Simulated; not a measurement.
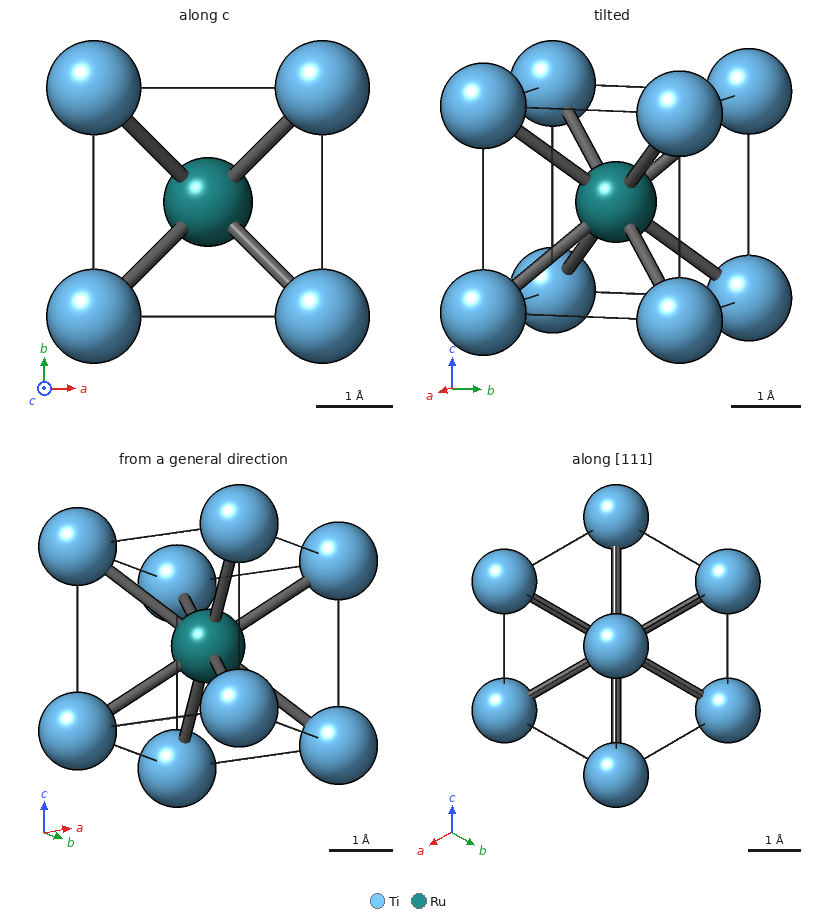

We look at a ball-and-stick model of the crystal along the c axis, slightly off an axis, from a general direction and along [111]. The frame is the conventional unit cell; atoms at its boundary are shown with their periodic copies.

Pairs joined by sticks: Ru–Ti up to 2.95 Å (cut-off distances).

Question: Work out the formula from the picture.

Answer: TiRu. The cell holds 1 Ti, 1 Ru, counting shared atoms by their share.

Question: Determine the space group.

Answer: Pm-3m (No. 221), with Ti on 1a and Ru on 1b.

Question: To which structure type does it belong?

Answer: Caesium chloride (CsCl, B2) type.

Question: How many neighbours does Ru have, and of what kind?

Answer: Each Ru has eight Ti in a cubic arrangement at about 2.6 Å. Some metal-metal contacts may not be counted.

Question: Describe the connectivity.

Answer: The bonds build a three-dimensional framework.

The structure was taken from a structure based on an entry of the Crystallography Open Database. A relaxation with DFT PBEsol, scalar-relativistic, plane waves, PAW gave the geometry drawn.

The PBEsol cell relaxation behind this (2 atoms in its input) took 10 s of wall time on 2 threads of Arm Neoverse V1, with a peak memory of 0.37 GiB. The command was `dft run input.yaml --threads 2 --pin off --max-ram 5120MiB --backend cpu --events-out ev --progress --plain --runs-dir out`. The host was shared with other jobs. The program was a development build.
